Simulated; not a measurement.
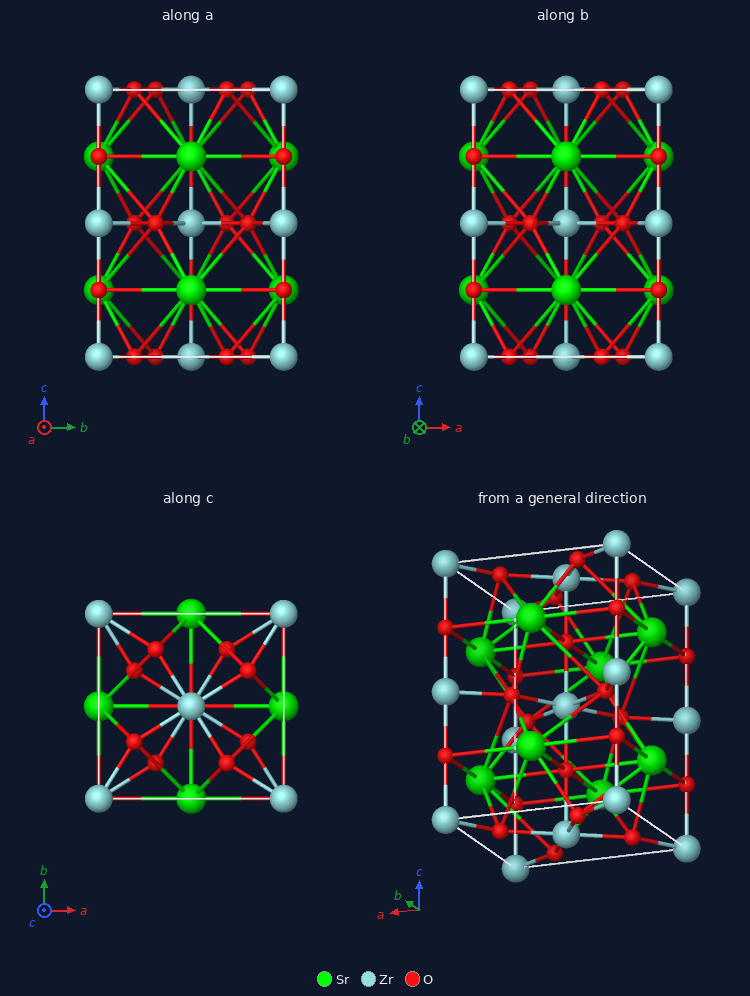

Ball-and-stick drawing of the structure, looking along the a axis, along the b axis, along the c axis and from a general direction. One conventional unit cell is framed, with atoms on its boundary repeated.

Q: Which compound is drawn?

A: SrZrO3. The cell holds 4 Sr, 4 Zr, 12 O, counting shared atoms by their share.

Q: Which Bravais lattice does it have?

A: Body-centred tetragonal.

Q: What space-group symmetry does the structure have?

A: I4/mcm (No. 140), with Sr on 4b, Zr on 4c, O on 8h and O on 4a.

The initial geometry was a structure listed in the Materials Project. Earlier steps of the study may have refined or changed the cell and positions. It went into a calculation with the program.

Cost: the PBE phonon run behind this took 70 s on 8 threads of Arm Neoverse V1, with a peak memory of 1.6 GiB. The host was shared with other jobs. The program was a development build.
